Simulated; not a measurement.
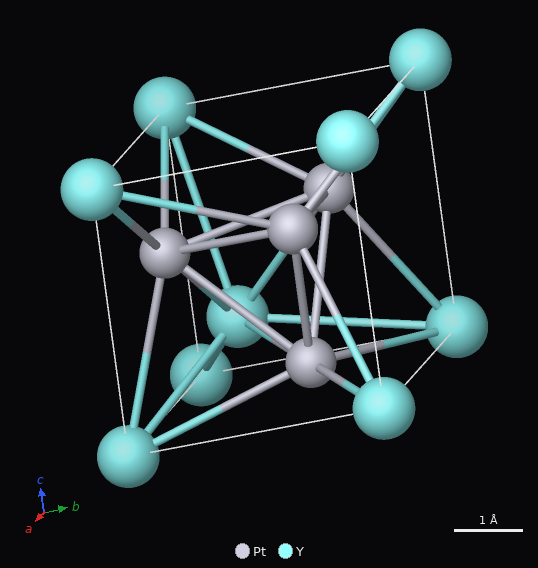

Crystal structure, ball-and-stick style, seen slightly off an axis. The wireframe shows the simulation cell.

```yaml
crystal:
  lattice:
    - [0.00000, 3.81557, 3.81557]
    - [3.81557, 0.00000, 3.81557]
    - [3.81557, 3.81557, 0.00000]
  atoms:
    - { symbol: Pt, position: [0.62500, 0.62500, 0.62500] }
    - { symbol: Pt, position: [0.12500, 0.62500, 0.62500] }
    - { symbol: Pt, position: [0.62500, 0.62500, 0.12500] }
    - { symbol: Pt, position: [0.62500, 0.12500, 0.62500] }
    - { symbol: Y, position: [0.00000, 0.00000, 0.00000] }
    - { symbol: Y, position: [0.25000, 0.25000, 0.25000] }
```

Computational set-up: unnamed code, DFT, PAW plane waves, r2SCAN, a 500 eV plane-wave basis, 8×8×8 k-mesh, Fermi-Dirac smearing of 0.1 eV, no spin polarisation.

What does a Bader analysis give?

Y +1.75 e; Pt -0.88 e.

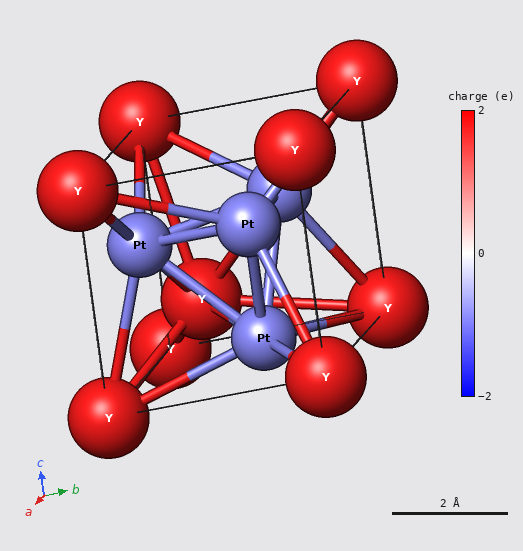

The atoms coloured by those charges.

Where the cell comes from: a structure as deposited in the Crystallography Open Database, scaled to 101.6 % of the listed volume. No relaxation was applied. It went into a calculation with the program.

Time and hardware: the run behind this (6 atoms in its input) took 63 s on one thread (processor not recorded). The program was a development build.
